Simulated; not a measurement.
# Single-point calculation, with input and output: ZrO₂ (part 1 of 2)

- system: ZrO₂ (slab, 24 atoms in the cell)
- method: DFT PBE+D3(BJ), scalar-relativistic, plane waves, PAW, no spin polarisation

The structure derives from an entry of the Crystallography Open Database. It belongs to a series of runs on one base structure; here: the slab at its places in the relaxed adsorbed structure. Figures and captions count atoms from 1; the log counts them from 0 in places.

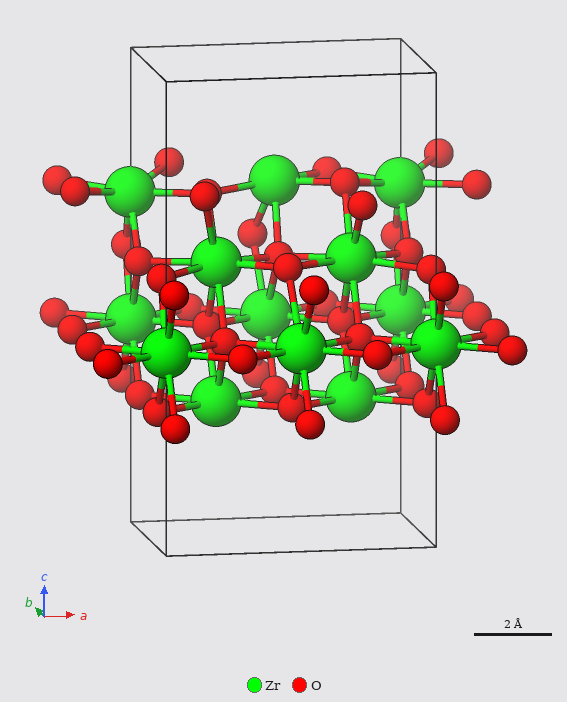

**Figure 1.** The input geometry (ball-and-stick view of the cell of the calculation, with the vacuum cut short, seen slightly off an axis; bonded neighbours outside the cell are drawn too). An atom can appear more than once, as a periodic image.

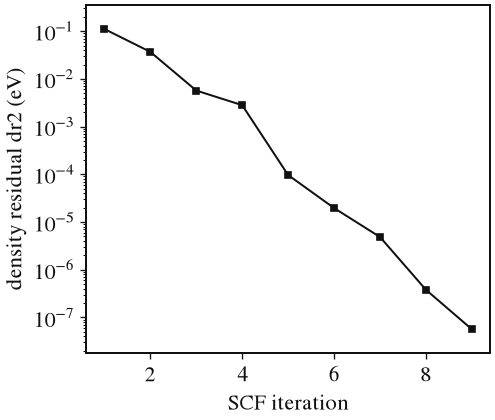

**Figure 2.** Convergence of the self-consistent field: density residual dr2 against the SCF iteration. The residual falls at every step.

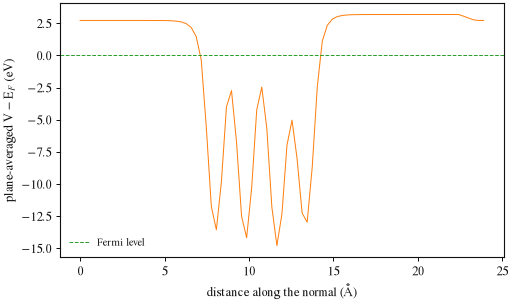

**Figure 3.** Plane average of the electrostatic potential energy of an electron across the cell, from the Fermi level. The vacuum level lies 3.19 eV above the Fermi level on the upper side and 2.72 eV on the lower.

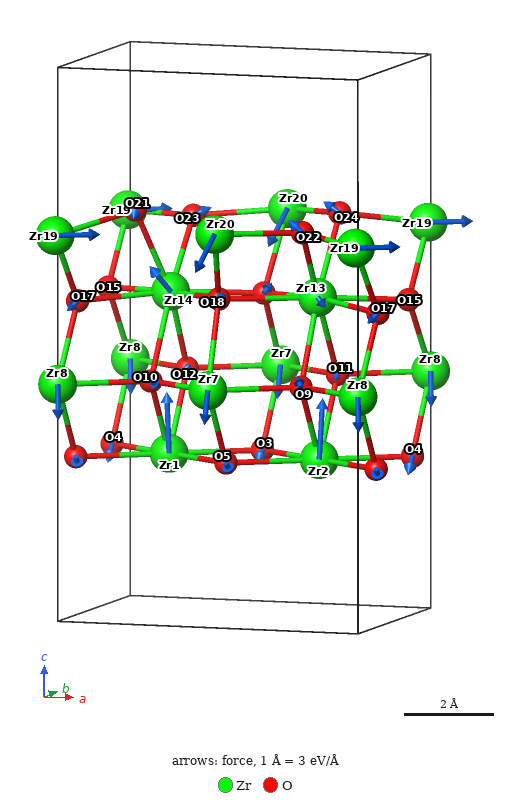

**Figure 4.** Forces on the atoms as blue arrows (ball-and-stick view of the cell of the calculation, with the vacuum cut short, seen slightly off an axis; atoms are numbered from 1 in the order of the input); the smallest are left out. The largest act on Zr1 (4.23 eV/Å); Zr2 (4.19 eV/Å); Zr19 (3.23 eV/Å); Zr20 (3.05 eV/Å), among others. The geometry is not a stationary point of this energy.

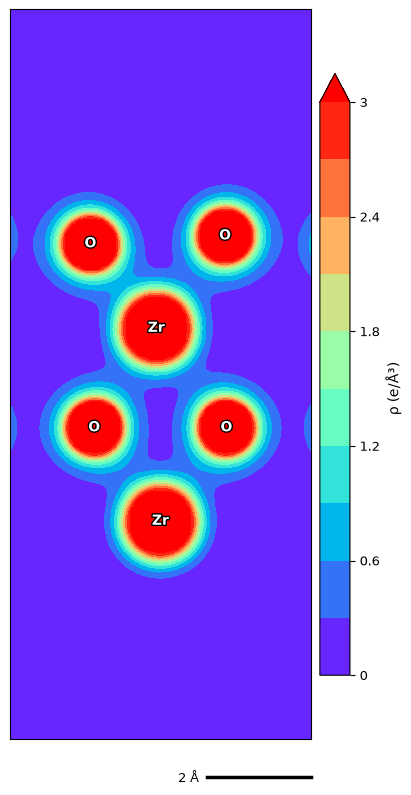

**Figure 5.** Valence electron density on the (100) plane of the calculation cell, a cut from vacuum to vacuum. The section cuts through Zr and O sites. Zr–O (2.06 Å): ρ at the midpoint is about 0.75 e/Å³. Zr–O (2.20 Å): ρ at the midpoint is about 0.53 e/Å³. Zr–O (2.25 Å): ρ at the midpoint is about 0.47 e/Å³. The density dies away to nearly zero in the vacuum. In a PAW calculation such maps are meaningful between the atoms, not at the nuclei.

These pictures come from the run below.

## Input
```yaml
crystal:
  lattice:
    - [7.194902516, 0.0, 0.0]
    - [0.0, 5.087564359, 0.0]
    - [0.0, 0.0, 24.211876887]
  atoms:
    - { symbol: Zr, position: [0.25, 0.5, 0.3304163505] }
    - { symbol: Zr, position: [0.75, 0.5, 0.3304163505] }
    - { symbol: O, position: [0.5, 0.75, 0.3304163505] }
    - { symbol: O, position: [0.0, 0.75, 0.3304163505] }
    - { symbol: O, position: [0.5, 0.25, 0.3304163505] }
    - { symbol: O, position: [0.0, 0.25, 0.3304163505] }
    - { symbol: Zr, position: [0.5, 0.0, 0.4047073952] }
    - { symbol: Zr, position: [0.0, 0.0, 0.4047073952] }
    - { symbol: O, position: [0.75, 0.25, 0.4047073952] }
    - { symbol: O, position: [0.25, 0.25, 0.4047073952] }
    - { symbol: O, position: [0.75, 0.75, 0.4047073952] }
    - { symbol: O, position: [0.25, 0.75, 0.4047073952] }
    - { symbol: Zr, position: [0.7483172409, 0.4842499269, 0.4837075527] }
    - { symbol: Zr, position: [0.2524676008, 0.5108716013, 0.4829645411] }
    - { symbol: O, position: [-0.0070488256, 0.7262101918, 0.4785739925] }
    - { symbol: O, position: [0.5114562844, 0.7244703242, 0.4791686037] }
    - { symbol: O, position: [0.0114722102, 0.2274772397, 0.4780814506] }
    - { symbol: O, position: [0.4809211165, 0.2292945509, 0.4852715976] }
    - { symbol: Zr, position: [-0.0053521055, -0.0132379796, 0.5452153656] }
    - { symbol: Zr, position: [0.5287026574, -0.0239973752, 0.5529005475] }
    - { symbol: O, position: [0.1828606923, 0.3132255184, 0.5636351015] }
    - { symbol: O, position: [0.7580259611, 0.2356060524, 0.5509295255] }
    - { symbol: O, position: [0.2565022513, 0.8051574579, 0.5474792788] }
    - { symbol: O, position: [0.7591327514, 0.7447331608, 0.5571452921] }
basis:
  ecutwfc: 420
kpoints:
  mp_grid: { grid: [2, 3, 1] }
hamiltonian:
  xc: pbe
  dispersion: d3bj
scf:
  occupations: { method: gaussian, width: 0.05 }
output:
  forces: true
  eigenvalues: true
  write_density: true
  volumetric_format: npy
efield:
  axis: 3
  dipole_correction: true
  ramp_width: 0.04
```

Launched with:
```bash
dft run input.yaml --threads 4 --pin off --max-ram 10240MiB --backend cpu --events-out ev --progress --plain --runs-dir out
```

## Output
```
Engine: dft, x86_64-unknown-linux-gnu
Pseudopotentials: kind: paw
Pseudopotential: Zr, paw, valence charge 12, recommended cutoff 420 eV (normal), Zr.paw
Pseudopotential: O, paw, valence charge 6, recommended cutoff 420 eV (normal), O.paw
Functional definition: PBE
  parameter kappa = 0.804
  parameter beta = 0.06672455060314922
  exchange = pbe_x(kappa = kappa, mu = beta*pi^2/3)
  correlation = pbe_c(beta = beta)
Crystal: 24 atoms, lattice volume = 886.264 Å³
Basis set: ecut = 420 eV, 17309 PW (Γ), exchange–correlation on 100×72×324 points (8 copies of the dense FFT grid, shifted against one another)
Bands: 120, of which v1, the nominal top of the filled ones, is band 96 counted from 1 (95 counted from 0)
Symmetry: 1 space group operations
Space group: P1 (ITA 1), of the structure as read, at distance tolerance 9.6e-5 Å
k-points: 4 of 6 (time reversal used)
Non-local potential: Zr, projectors of the file, l = 0: 3, l = 1: 2, l = 2: 2, l = 3: 2
Non-local potential: O, projectors of the file, l = 0: 2, l = 1: 2, l = 2: 1
PAW form: soft (Blöchl's): semilocal exchange-correlation on the pseudo side does not see the compensation charge
PAW one-centre angular grid: Zr, 590 points (default); XC on 64 Gauss nodes
PAW one-centre angular grid: O, 110 points (default); XC on 64 Gauss nodes
Initial density: superposition of atomic densities (neutral atoms: chi_scale 0, normalization atom), corrected by the library's trained network
Initial wavefunctions: pseudopotential atomic-orbital guess
Functional: x = pbe(κ = 0.804, μ = 0.2195149727645171), c = pbe(β = 0.06672455060314922)
SCF iter   1: F=—  HF=-42586.583180 eV  |F-HF|=—  |Δ(HF+E_count)|=         —  Δρ=3.61e-3  dr2=1.11e-1  ethr=1.77e-3  p=-0.104 e·Å  D=-2.13e-2 V/Å  ΔV_dip=0.52 eV  dr2_dipole=2.20e-7  V_vac-E_F(+/−)=3.19/2.67 eV  ⟨swp⟩=6.8  Hψ=2155  notcnv=0  defer=4
efield: sawtooth ramp at fractional position 0.9270 (placed from the atoms, in the widest stretch of the axis that holds none; the zero of the levels goes with the place), width 0.0400; the density the first Hamiltonian is built on has a dipole p = -0.104 e·Å; the dipole correction subtracts the counter field D = -2.13e-2 V/Å, which shifts the + side's vacuum level by +0.52 eV against the − side's; the planar-averaged density in the ramp window peaks in size at 3.9e-6 e/Å³
preconditioner: auto → Resta (q_TF=auto, 2.114 Å⁻¹)  ε∞=3.0  [insulator: Δε(μ)=1.821 eV  Ē_g=10.084 eV  σ=0.050 eV  W_gap=1.00  n_scr=134 (ndim 8)  ℏωp=14.1 eV  f_vac=0.647  D(μ)=0.00/eV (n_scr^D=0)  ε∞_Penn≈3.0  vacuum switching on, ρ_ref=7.4e-3 e/Å³]
SCF iter   2: F=—  HF=-42586.574086 eV  |F-HF|=—  |Δ(HF+E_count)|=   9.09e-3  Δρ=2.47e-3  dr2=3.68e-2  ethr=5.77e-5  p=-0.104 e·Å  D=-2.12e-2 V/Å  ΔV_dip=0.51 eV  dr2_dipole=1.22e-4  V_vac-E_F(+/−)=3.13/2.62 eV  ⟨swp⟩=2.0  Hψ=786  notcnv=0  defer=77
SCF iter   3: F=—  HF=-42586.570223 eV  |F-HF|=—  |Δ(HF+E_count)|=   3.86e-3  Δρ=9.67e-4  dr2=5.69e-3  ethr=1.92e-5  p=-0.099 e·Å  D=-2.03e-2 V/Å  ΔV_dip=0.49 eV  dr2_dipole=8.46e-7  V_vac-E_F(+/−)=3.16/2.67 eV  ⟨swp⟩=2.0  Hψ=620  notcnv=0  defer=77
SCF iter   4: F=—  HF=-42586.572073 eV  |F-HF|=—  |Δ(HF+E_count)|=   1.85e-3  Δρ=5.72e-4  dr2=2.81e-3  ethr=2.96e-6  p=-0.097 e·Å  D=-1.98e-2 V/Å  ΔV_dip=0.48 eV  dr2_dipole=1.97e-5  V_vac-E_F(+/−)=3.17/2.69 eV  ⟨swp⟩=2.0  Hψ=609  notcnv=0  defer=77
SCF iter   5: F=—  HF=-42586.571915 eV  |F-HF|=—  |Δ(HF+E_count)|=   1.58e-4  Δρ=1.11e-4  dr2=9.64e-5  ethr=1.46e-6  p=-0.095 e·Å  D=-1.94e-2 V/Å  ΔV_dip=0.47 eV  dr2_dipole=1.34e-8  V_vac-E_F(+/−)=3.18/2.71 eV  ⟨swp⟩=2.0  Hψ=599  notcnv=0  defer=77
SCF iter   6: F=—  HF=-42586.571414 eV  |F-HF|=—  |Δ(HF+E_count)|=   5.02e-4  Δρ=5.29e-5  dr2=1.96e-5  ethr=5.02e-8  p=-0.094 e·Å  D=-1.93e-2 V/Å  ΔV_dip=0.47 eV  dr2_dipole=1.96e-7  V_vac-E_F(+/−)=3.18/2.72 eV  ⟨swp⟩=2.0  Hψ=749  notcnv=0  defer=77
SCF iter   7: F=—  HF=-42586.571422 eV  |F-HF|=—  |Δ(HF+E_count)|=   8.91e-6  Δρ=2.35e-5  dr2=4.84e-6  ethr=1.02e-8  p=-0.094 e·Å  D=-1.92e-2 V/Å  ΔV_dip=0.46 eV  dr2_dipole=6.05e-8  V_vac-E_F(+/−)=3.19/2.72 eV  ⟨swp⟩=2.0  Hψ=755  notcnv=0  defer=77
SCF iter   8: F=—  HF=-42586.571422 eV  |F-HF|=—  |Δ(HF+E_count)|=   7.74e-8  Δρ=6.99e-6  dr2=3.79e-7  ethr=2.52e-9  p=-0.094 e·Å  D=-1.92e-2 V/Å  ΔV_dip=0.46 eV  dr2_dipole=2.56e-9  V_vac-E_F(+/−)=3.19/2.72 eV  ⟨swp⟩=2.0  Hψ=657  notcnv=0  defer=77
SCF iter   9: F=-42586.571423 eV  HF=-42586.571423 eV  |F-HF|=2.27e-9  |Δ(HF+E_count)|=   3.44e-7  Δρ=2.58e-6  dr2=5.63e-8  ethr=5.21e-11  p=-0.094 e·Å  D=-1.92e-2 V/Å  ΔV_dip=0.46 eV  dr2_dipole=2.42e-11  V_vac-E_F(+/−)=3.19/2.72 eV  ⟨swp⟩=15.8  Hψ=2486  notcnv=0
SCF 1 converged in 9 iterations: F = -42586.571423 eV  dr2 = 5.63e-8
  greatest PAW one-centre occupation: 0.995 electrons in one spin orbital (limit 2), on the Zr atom at site 18 (counted from 0), in its partial waves of l = 0
SCF converged after 9 iterations
Free energy (F): -42586.571423 eV
Harris-Foulkes:  -42586.571423 eV  (|F-HF|=2.27e-9)
Internal energy: -42586.571423 eV  (E = F + TS)
E sigma→0 (E₀):  -42586.571423 eV
Fermi energy:    2.009067 eV
Dipole field:    D = -0.019155 V/Å  (p = -0.093816 e·Å, saw-weighted, corrected)
Work function:   Φ+ = 3.1875 eV   Φ− = 2.7238 eV
Levels:          The Fermi level and band energies are counted from a zero that moves with the ramp; work functions are not
```

The PBE+D3(BJ) single point behind this (24 atoms in its input) took 4.9 s (wall time) on 4 threads of AMD EPYC 9R45 (Zen 5), with a peak memory of 1.9 GiB. The host was shared, so the time is rough. The program was a development build.
